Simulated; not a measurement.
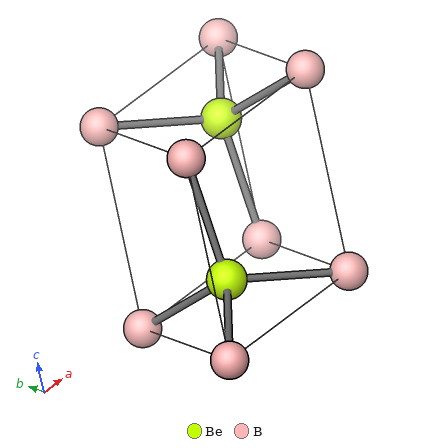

System: Be₂B, space group Fm-3m (No. 225). The picture shows the cell.

Input of the run:
```
crystal:
  lattice:
    - [0.0, 2.2846998666, 2.2846998666]
    - [2.2846998666, 0.0, 2.2846998666]
    - [2.2846998666, 2.2846998666, 0.0]
  atoms:
    - { symbol: Be, position: [0.25, 0.25, 0.25] }
    - { symbol: Be, position: [0.75, 0.75, 0.75] }
    - { symbol: B, position: [0.0, 0.0, 0.0] }
basis:
  ecutwfc: 420
  ecutrho_ratio: 4
kpoints:
  mp_grid: { grid: [12, 12, 12] }
hamiltonian:
  xc: pbe
scf:
  occupations: { method: methfessel_paxton, width: 0.2 }
output: {}
phonons:
  supercell: [2, 2, 2]
  qpath:
    path:
      - [[0.0, 0.0, 0.0], [0.5, 0.0, 0.5], [0.625, 0.25, 0.625]]
      - [[0.375, 0.375, 0.75], [0.0, 0.0, 0.0], [0.5, 0.5, 0.5], [0.5, 0.25, 0.75], [0.5, 0.0, 0.5]]
    npoints: 6
  electrical_resistivity: { mesh: [24, 24, 24], temperatures: [50, 100, 200, 300, 500] }
  superconductivity: { mesh: [24, 24, 24], eliashberg_equations: false }
```

Command:
```bash
dft run input.yaml --threads 8 --pin off --max-ram 15360MiB --backend cpu --events-out ev --progress --plain --runs-dir out
```

Computed with an electronic-structure code: plane-wave density functional theory, PAW datasets, Methfessel-Paxton smearing 0.2 eV: Eliashberg function alpha2F from a displaced supercell, averaged over each step of the axis. Level: PBE, no spin polarisation.

```
    setting      value
    PAW set     soft_2
wave cutoff     420 eV
     k mesh   12×12×12
  supercell  (2, 2, 2)
  fine mesh   24×24×24
```

Predict the Eliashberg function α²F against phonon energy.

The strongest peak lies near 83 meV, with others near 61 meV; the spectrum ends near 86 meV.

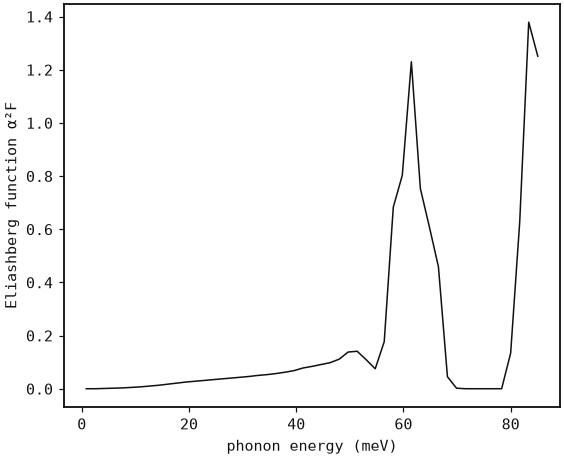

Note: not converged in the fine mesh; small supercell, couplings not converged in it.

The PBE phonon run behind this took 43 s of wall time on 8 threads of Arm Neoverse V2, with a peak memory of 1.5 GiB. The host was shared, and the program was a development build.
